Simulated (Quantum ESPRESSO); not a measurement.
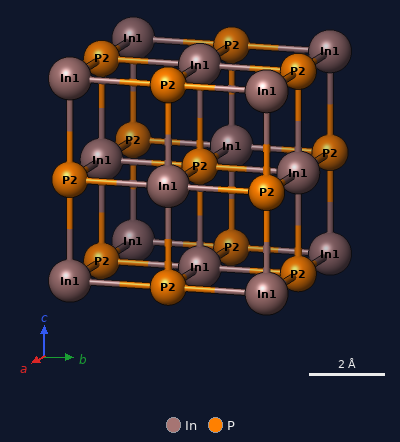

Fig. 1: The input geometry (ball-and-stick view of the cell 4 times as large as that of the calculation, set on its symmetry axes, seen slightly off an axis; atoms are numbered from 1 in the order of the input). An atom can appear more than once, as a periodic image.

**Single-point calculation of InP**

- system: InP (Fm-3m, 2 atoms in the cell)
- method: Kohn-Sham DFT of a periodic cell, PBE, SG15 PBE 1.2, no spin polarisation (Quantum ESPRESSO 7.5)

The structure derives from a Materials Project entry.

Input file
```
&CONTROL
  calculation = 'scf'
  prefix = 'pwscf'
  outdir = './tmp'
  pseudo_dir = './pseudo'
  tprnfor = .true.
  tstress = .true.
  disk_io = 'nowf'
/
&SYSTEM
  ibrav = 0
  nat = 2
  ntyp = 2
  ecutwfc = 70
  nbnd = 15
  occupations = 'smearing'
  smearing = 'fd'
  degauss = 0.00367493
/
&ELECTRONS
  conv_thr = 4d-10
  electron_maxstep = 120
  mixing_beta = 0.5
/
ATOMIC_SPECIES
In   114.8180 In_ONCV_PBE-1.2.upf
P     30.9738 P_ONCV_PBE-1.2.upf
CELL_PARAMETERS angstrom
   0.0000000000    2.7688340000    2.7688340000
   2.7688340000    0.0000000000    2.7688340000
   2.7688340000    2.7688340000    0.0000000000
ATOMIC_POSITIONS crystal
In     0.0000000000    0.0000000000    0.0000000000
P      0.5000000000    0.5000000000    0.5000000000
K_POINTS automatic
5 5 5 0 0 0
```

Hardware: 2 threads of Arm Neoverse V1, 24 GiB of memory available, shared host.

Command:
```bash
OMP_NUM_THREADS=1 mpirun -n 2 pw.x -nk 2 -in pw.in > pw.out
```

Output
```
This program is part of the open-source Quantum ESPRESSO suite
     for quantum simulation of materials; please cite
         "P. Giannozzi et al., J. Phys.:Condens. Matter 21 395502 (2009);
         "P. Giannozzi et al., J. Phys.:Condens. Matter 29 465901 (2017);
         "P. Giannozzi et al., J. Chem. Phys. 152 154105 (2020);
          URL
     in publications or presentations arising from this work. More details at

     Message from routine setup:
     using ibrav=0 with symmetry is DISCOURAGED, use correct ibrav instead

     K-points division:     npool     =       2
     Subspace diagonalization in iterative solution of the eigenvalue problem:
     a serial algorithm will be used

     G-vector sticks info
     --------------------
     sticks:   dense  smooth     PW     G-vecs:    dense   smooth      PW
     Sum        1057    1057    313                22659    22659    3695

     Using Slab Decomposition

     bravais-lattice index     =            0
     lattice parameter (alat)  =       7.3996  a.u.
     unit-cell volume          =     286.4952 (a.u.)^3
     number of atoms/cell      =            2
     number of atomic types    =            2
     number of electrons       =        18.00
     number of Kohn-Sham states=           15
     kinetic-energy cutoff     =      70.0000  Ry
     charge density cutoff     =     280.0000  Ry
     scf convergence threshold =      4.0E-10
     mixing beta               =       0.5000
     number of iterations used =            8  plain     mixing
     Exchange-correlation= PBE
                           (   1   4   3   4   0   0   0)

     celldm(1)=   7.399643  celldm(2)=   0.000000  celldm(3)=   0.000000
     celldm(4)=   0.000000  celldm(5)=   0.000000  celldm(6)=   0.000000

     crystal axes: (cart. coord. in units of alat)
               a(1) = (   0.000000   0.707107   0.707107 )
               a(2) = (   0.707107   0.000000   0.707107 )
               a(3) = (   0.707107   0.707107   0.000000 )

     reciprocal axes: (cart. coord. in units 2 pi/alat)
               b(1) = ( -0.707107  0.707107  0.707107 )
               b(2) = (  0.707107 -0.707107  0.707107 )
               b(3) = (  0.707107  0.707107 -0.707107 )

     PseudoPot. # 1 for In read from file:
     In_ONCV_PBE-1.2.upf
     Pseudo is Norm-conserving, Zval = 13.0
     Generated using ONCVPSP code by D. R. Hamann
     Using radial grid of  602 points,  6 beta functions with:
                l(1) =   0
                l(2) =   0
                l(3) =   1
                l(4) =   1
                l(5) =   2
                l(6) =   2

     PseudoPot. # 2 for P  read from file:
     P_ONCV_PBE-1.2.upf
     Pseudo is Norm-conserving, Zval =  5.0
     Generated using ONCVPSP code by D. R. Hamann
     Using radial grid of  602 points,  4 beta functions with:
                l(1) =   0
                l(2) =   0
                l(3) =   1
                l(4) =   1

     atomic species   valence    mass     pseudopotential
     In               13.00   114.81800     In( 1.00)
     P                 5.00    30.97380     P ( 1.00)

     48 Sym. Ops., with inversion, found

   Cartesian axes

     site n.     atom                  positions (alat units)
         1        In     tau(   1) = (   0.0000000   0.0000000   0.0000000  )
         2        P      tau(   2) = (   0.7071068   0.7071068   0.7071068  )

     number of k points=    10  Fermi-Dirac smearing, width (Ry)=  0.0037
                       cart. coord. in units 2pi/alat
        k(    1) = (   0.0000000   0.0000000   0.0000000), wk =   0.0160000
        k(    2) = (   0.1414214   0.1414214  -0.1414214), wk =   0.1280000
        k(    3) = (   0.2828427   0.2828427  -0.2828427), wk =   0.1280000
        k(    4) = (   0.2828427  -0.0000000   0.0000000), wk =   0.0960000
        k(    5) = (   0.4242641   0.1414214  -0.1414214), wk =   0.3840000
        k(    6) = (  -0.1414214  -0.4242641   0.4242641), wk =   0.3840000
        k(    7) = (   0.0000000  -0.2828427   0.2828427), wk =   0.1920000
        k(    8) = (   0.5656854  -0.0000000   0.0000000), wk =   0.0960000
        k(    9) = (   0.0000000  -0.5656854   0.5656854), wk =   0.1920000
        k(   10) = (  -0.1414214  -0.4242641   0.7071068), wk =   0.3840000

     Dense  grid:    22659 G-vectors     FFT dimensions: (  40,  40,  40)

     Initial potential from superposition of free atoms

     starting charge      17.8730, renormalised to      18.0000
     Starting wfcs are random

     Self-consistent Calculation

     iteration #  1     ecut=    70.00 Ry     beta= 0.50
     Davidson diagonalization with overlap
     ethr =  1.00E-02,  avg # of iterations =  8.9

     Threshold (ethr) on eigenvalues was too large:
     Diagonalizing with lowered threshold

     Davidson diagonalization with overlap
     ethr =  6.70E-04,  avg # of iterations =  2.6

     total energy              =    -117.74417830 Ry
     estimated scf accuracy    <       0.11199893 Ry

     iteration #  2     ecut=    70.00 Ry     beta= 0.50
     Davidson diagonalization with overlap
     ethr =  6.22E-04,  avg # of iterations =  2.0

     total energy              =    -117.77780418 Ry
     estimated scf accuracy    <       0.00695783 Ry

     iteration #  3     ecut=    70.00 Ry     beta= 0.50
     Davidson diagonalization with overlap
     ethr =  3.87E-05,  avg # of iterations =  5.3

     total energy              =    -117.77882279 Ry
     estimated scf accuracy    <       0.00081914 Ry

     iteration #  4     ecut=    70.00 Ry     beta= 0.50
     Davidson diagonalization with overlap
     ethr =  4.55E-06,  avg # of iterations =  2.8

     total energy              =    -117.77890395 Ry
     estimated scf accuracy    <       0.00006222 Ry

     iteration #  5     ecut=    70.00 Ry     beta= 0.50
     Davidson diagonalization with overlap
     ethr =  3.46E-07,  avg # of iterations =  2.1

     total energy              =    -117.77891846 Ry
     estimated scf accuracy    <       0.00000088 Ry

     iteration #  6     ecut=    70.00 Ry     beta= 0.50
     Davidson diagonalization with overlap
     ethr =  4.89E-09,  avg # of iterations =  4.0

     total energy              =    -117.77891923 Ry
     estimated scf accuracy    <       0.00000005 Ry

     iteration #  7     ecut=    70.00 Ry     beta= 0.50
     Davidson diagonalization with overlap
     ethr =  2.87E-10,  avg # of iterations =  2.0

     total energy              =    -117.77891923 Ry
     estimated scf accuracy    <       0.00000003 Ry

     iteration #  8     ecut=    70.00 Ry     beta= 0.50
     Davidson diagonalization with overlap
     ethr =  1.90E-10,  avg # of iterations =  2.0

     total energy              =    -117.77891924 Ry
     estimated scf accuracy    <          2.4E-09 Ry

     iteration #  9     ecut=    70.00 Ry     beta= 0.50
     Davidson diagonalization with overlap
     ethr =  1.33E-11,  avg # of iterations =  1.6

     End of self-consistent calculation

          k = 0.0000 0.0000 0.0000 (  2741 PWs)   bands (ev):

    -4.3375  -4.3375  -4.3182  -4.3182  -4.3182  -2.0825   9.6620   9.6620
     9.6620  10.4370  17.0216  17.0216  17.0216  18.4110  18.4111

          k = 0.1414 0.1414-0.1414 (  2809 PWs)   bands (ev):

    -4.3573  -4.3573  -4.3201  -4.2919  -4.2919  -1.5923   6.7137   9.7452
     9.7452  12.4871  15.5486  15.5774  15.5774  18.1775  18.2308

          k = 0.2828 0.2828-0.2828 (  2839 PWs)   bands (ev):

    -4.3927  -4.3927  -4.3271  -4.2449  -4.2449  -0.3643   3.8641  10.0016
    10.0016  12.5273  13.6400  13.6400  15.1512  20.0090  20.4594

          k = 0.2828-0.0000 0.0000 (  2826 PWs)   bands (ev):

    -4.4149  -4.3368  -4.3214  -4.2819  -4.2819  -1.3925   7.2402   8.8430
     8.8430  12.1611  14.9248  15.2205  17.2957  17.2957  20.3472

          k = 0.4243 0.1414-0.1414 (  2834 PWs)   bands (ev):

    -4.4781  -4.3412  -4.3335  -4.2600  -4.2378  -0.3126   5.0124   8.4325
     8.6298  10.8808  14.8918  16.2416  16.2878  18.2679  21.5161

          k =-0.1414-0.4243 0.4243 (  2831 PWs)   bands (ev):

    -4.4633  -4.3726  -4.3071  -4.2645  -4.2376   0.3767   3.8254   7.4824
     9.3051  11.5588  14.6959  14.7403  17.3626  19.6579  20.3507

          k = 0.0000-0.2828 0.2828 (  2830 PWs)   bands (ev):

    -4.3935  -4.3772  -4.3129  -4.2764  -4.2678  -0.7919   5.4431   7.8269
    10.2064  13.2727  14.1155  14.1690  15.9396  18.1955  20.4881

          k = 0.5657-0.0000 0.0000 (  2838 PWs)   bands (ev):

    -4.6078  -4.3670  -4.2953  -4.2181  -4.2181   0.4960   5.5130   7.7678
     7.7678   8.0041  13.9347  19.1686  19.1686  19.1993  21.7444

          k = 0.0000-0.5657 0.5657 (  2846 PWs)   bands (ev):

    -4.5935  -4.3453  -4.3174  -4.2310  -4.2160   1.0652   5.2580   5.3564
     8.0361   9.6457  14.9117  17.5803  18.8512  18.9479  21.6790

          k =-0.1414-0.4243 0.7071 (  2842 PWs)   bands (ev):

    -4.5379  -4.3443  -4.3169  -4.2658  -4.2187   0.7396   4.7440   6.6316
     7.1140  11.8312  14.6123  15.8795  17.7481  20.0325  21.1208

     the Fermi energy is    10.0240 ev

!    total energy              =    -117.77891924 Ry
     estimated scf accuracy    <          3.0E-10 Ry
     smearing contrib. (-TS)   =      -0.00074021 Ry
     internal energy E=F+TS    =    -117.77817903 Ry

     The total energy is F=E-TS. E is the sum of the following terms:
     one-electron contribution =     -26.26160478 Ry
     hartree contribution      =      24.37663373 Ry
     xc contribution           =     -17.35900316 Ry
     ewald contribution        =     -98.53420482 Ry

     convergence has been achieved in   9 iterations

     Forces acting on atoms (cartesian axes, Ry/au):

     atom    1 type  1   force =     0.00000000    0.00000000    0.00000000
     atom    2 type  2   force =     0.00000000    0.00000000   -0.00000000

     Total force =     0.000000     Total SCF correction =     0.000000

     Computing stress (Cartesian axis) and pressure

          total   stress  (Ry/bohr**3)                   (kbar)     P=        3.75
   0.00002546  -0.00000000  -0.00000000            3.75       -0.00       -0.00
  -0.00000000   0.00002546  -0.00000000           -0.00        3.75       -0.00
  -0.00000000  -0.00000000   0.00002546           -0.00       -0.00        3.75

=------------------------------------------------------------------------------=
   JOB DONE.
=------------------------------------------------------------------------------=
```

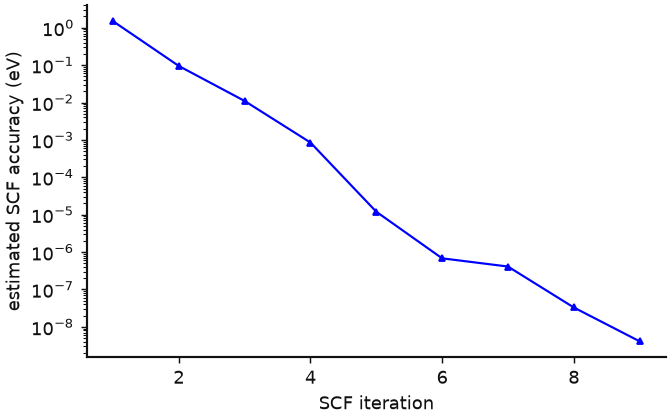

Fig. 2: Convergence of the self-consistent field: estimated SCF accuracy against the iteration. The field takes 9 iterations in all.

Key numbers

```csv
quantity,value
outcome,converged
space group (tolerance 0.01 Å),Fm-3m (225)
electrons treated,18
free energy,−1602.4638 eV
Fermi energy,10.024 eV
gap on the k-point mesh,none (metallic)
pressure,0.37 GPa
largest force (length of the vector),under 0.001 eV/Å
wall time,4.4 s (CPU time 8.7 s)
peak memory,0.12 GiB
```

Notes

Points of doubt noted for this run: coarse mesh.
